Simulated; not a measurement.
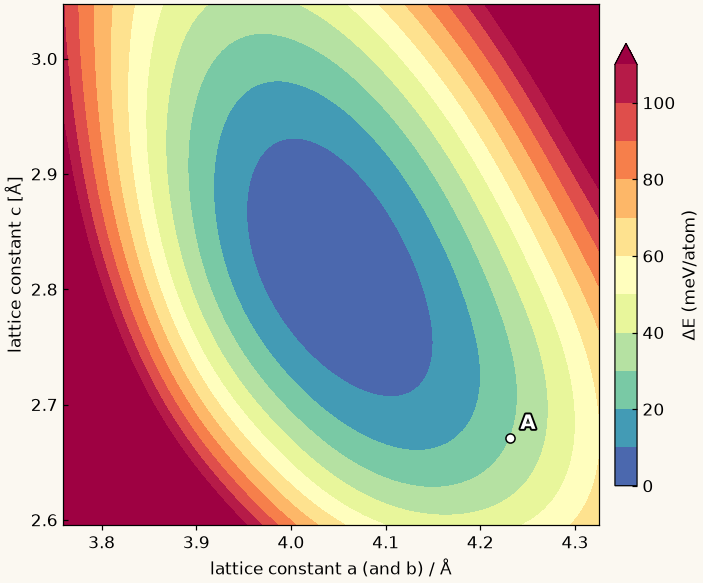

Al2Cu (P4/mmm, No. 123; 3 atoms in the cell). The energy is mapped over the lattice constants a and c of the conventional cell. First axis: lattice constant a (and b). Second axis: lattice constant c. Nothing is relaxed (symmetry fixes all fractional coordinates). The scan uses a 7 × 7 grid. All energies are given in meV/atom relative to the lowest grid point. Method: DFT LDA, scalar-relativistic, plane waves, PAW. Settings: cutoff 520 eV, k-mesh 10×10×14 in the order of the run's cell vectors, gaussian smearing 0.15 eV, no spin polarisation.

In the figure: filled contours, one colour for all values above the top of the scale, the point A. Between grid points the surface is interpolated.

Is A at rest? If not, where is it pushed?

Answer. A, at lattice constant a (and b) = 4.231 Å, lattice constant c = 2.671 Å, is not a stationary point. The computed force is 230 meV/atom for each Å towards smaller values of lattice constant a (and b) and 122 meV/atom for each Å towards larger values of lattice constant c.

PAW datasets: the set soft_1.

Timing: a run of the calculation behind this (3 atoms in its input) needed 8.8 min on 2 threads of Arm Neoverse N1. Launch command: `dft run input.yaml --threads 2 --pin off --max-ram 4096MiB --backend cpu --events-out ev --progress --plain --runs-dir out`. The host was shared, so the time is rough. The program was a development build.
